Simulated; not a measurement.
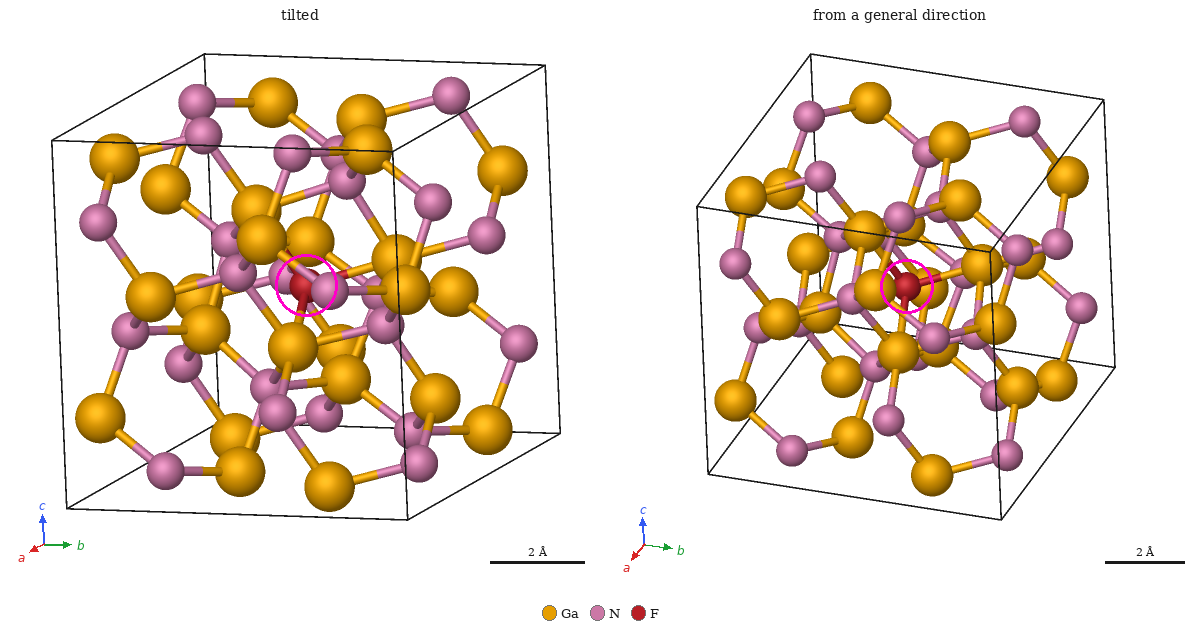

This ball-and-stick model is shown slightly off an axis and from a general direction. The supercell is drawn as a box. The host is GaN, in a cell of 48 sites, and the cell carries a charge of -1. A ring marks the defect's site.

Question: What imperfection does the supercell contain?

Answer: An interstitial fluorine atom. It is bonded to three Ga in a trigonal pyramidal arrangement at about 2.0 Å.

The atoms were relaxed in the host's cell with the program, DFT PBE, scalar-relativistic, plane waves, PAW.

Time and hardware: the PBE relaxation behind this (49 atoms in its input) needed 43 s on 4 threads (processor not recorded). The program was a development build.
